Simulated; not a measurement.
System: rocksalt SrO, space group Fm-3m (No. 225), 2 atoms in the primitive cell. The cell is scaled uniformly. Method: PBE, all-electron LAPW, no spin polarisation, no spin-orbit coupling, 8×8×8 k mesh, Fermi-Dirac smearing of 0.02 eV.

At a = 5.140 Å the lowest conduction levels at the points plotted lie 4.02 eV (Γ) and 3.31 eV (X) above the valence top at Γ.

### How does each level move from a = 5.035 Å to a = 5.240 Å?

Γ falls by 0.88 eV and X rises by 0.06 eV. Straight lines against ln V have slopes of −7.3 eV at Γ and +0.5 eV at X.

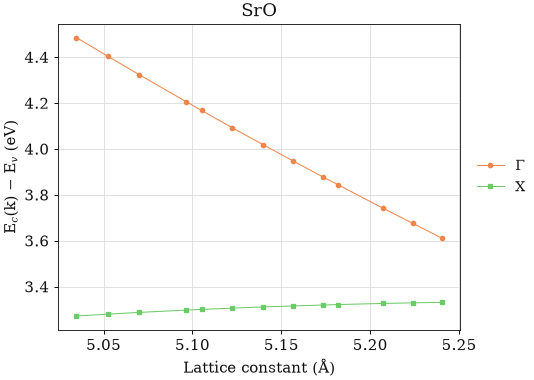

Lowest conduction level at Γ, counted from the valence-band top at Γ, and the lowest one over the whole k mesh, at X.

| cell | Γ (eV) | X (eV) | pressure (GPa) |
| --- | --- | --- | --- |
| a = 5.035 Å | 4.49 | 3.27 | 9.8 |
| a = 5.052 Å | 4.40 | 3.28 | 8.5 |
| a = 5.070 Å | 4.32 | 3.29 | 7.3 |
| a = 5.096 Å | 4.21 | 3.30 | 5.5 |
| a = 5.105 Å | 4.17 | 3.30 | 5.0 |
| a = 5.122 Å | 4.09 | 3.31 | 3.9 |
| a = 5.140 Å | 4.02 | 3.31 | 2.9 |
| a = 5.157 Å | 3.95 | 3.32 | 2.0 |
| a = 5.174 Å | 3.88 | 3.32 | 1.1 |
| a = 5.182 Å | 3.84 | 3.32 | 0.6 |
| a = 5.207 Å | 3.74 | 3.33 | −0.6 |
| a = 5.224 Å | 3.68 | 3.33 | −1.4 |
| a = 5.240 Å | 3.61 | 3.33 | −2.1 |

LDA, GGA and most meta-GGA functionals understate gaps.

Run times: 13 timed runs behind this (inputs of 2 atoms) needed 5.8 to 9.4 s of wall time each (median 5.9 s), on one thread of Intel Xeon Platinum 8488C (Sapphire Rapids), where recorded. Launch command of the longest: `dft run input.yaml --threads 1 --pin off --max-ram 2048MiB --backend cpu --events-out ev --progress --plain --runs-dir out`. Some hosts were shared, so the times are rough. The program was a development build.
